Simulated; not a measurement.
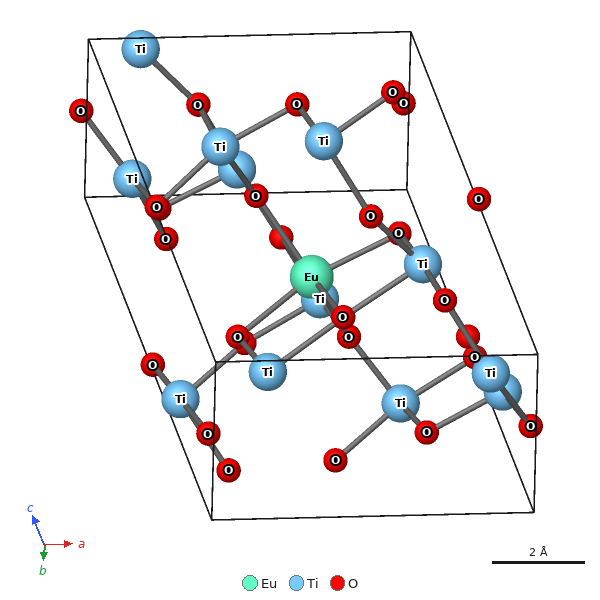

Drawn in the ball-and-stick manner and seen from a general direction. One supercell is framed, with atoms on its boundary repeated. The host is TiO$_{2}$, in a cell of 30 sites, and the cell is neutral.

**Describe the defect.**

Europium on a titanium site (a substitutional impurity). It is bonded to six O at about 2.2 to 2.3 Å. Some metal-metal contacts may not be counted.

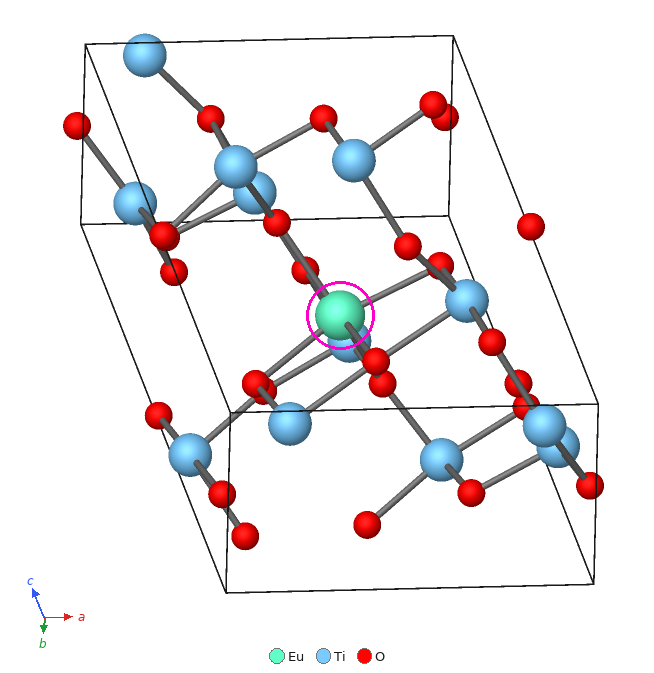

The same cell with a ring at the defect's site.

The atoms were relaxed in the host's cell with DFT PBE+U, scalar-relativistic, plane waves, PAW.

Cost: the PBE+U relaxation behind this (30 atoms in its input) took 8.6 min on 8 threads of Arm Neoverse V1, with a peak memory of 2.2 GiB. The machine was shared with other jobs. The program was a development build.
